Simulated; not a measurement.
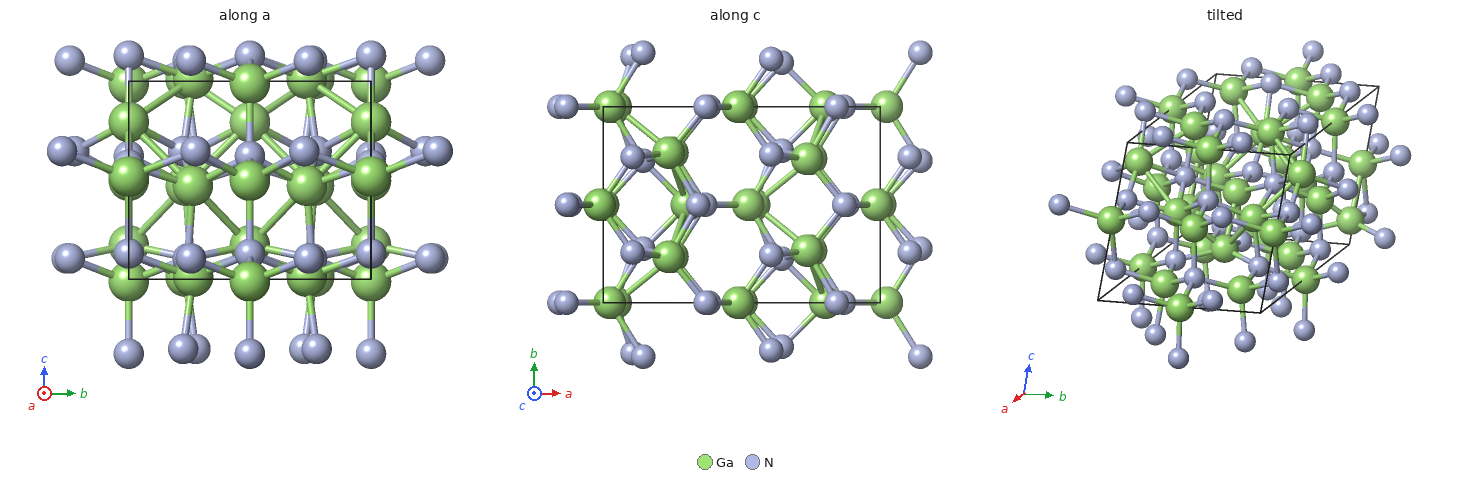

View along the a axis, along the c axis and slightly off an axis, drawn as a ball-and-stick model. The conventional unit cell is outlined; an atom on or near a face, edge or corner is repeated at each equivalent position. Some atoms of the next cells are drawn as well.

The stoichiometry is Ga₉N₈. Symmetry: Cm (No. 8), base-centred monoclinic lattice. The cell has 34 atoms, namely 18 Ga, 16 N. Counting contacts within bonding distance, the coordination numbers are Ga 4 to 9 (mean 5.7) and N 4 to 5 (mean 4.4).

Its origin is a structure listed in the Materials Project, repeated into a supercell with a point defect put in. Later steps of the study changed the cell or its atoms. A calculation with the program used it as input.

Time and hardware: the PBE path search behind this (17 atoms in its input) needed 7.3 min on 4 threads of Arm Neoverse V1, with a peak memory of 1.6 GiB. The host was shared with other jobs. The program was a development build.
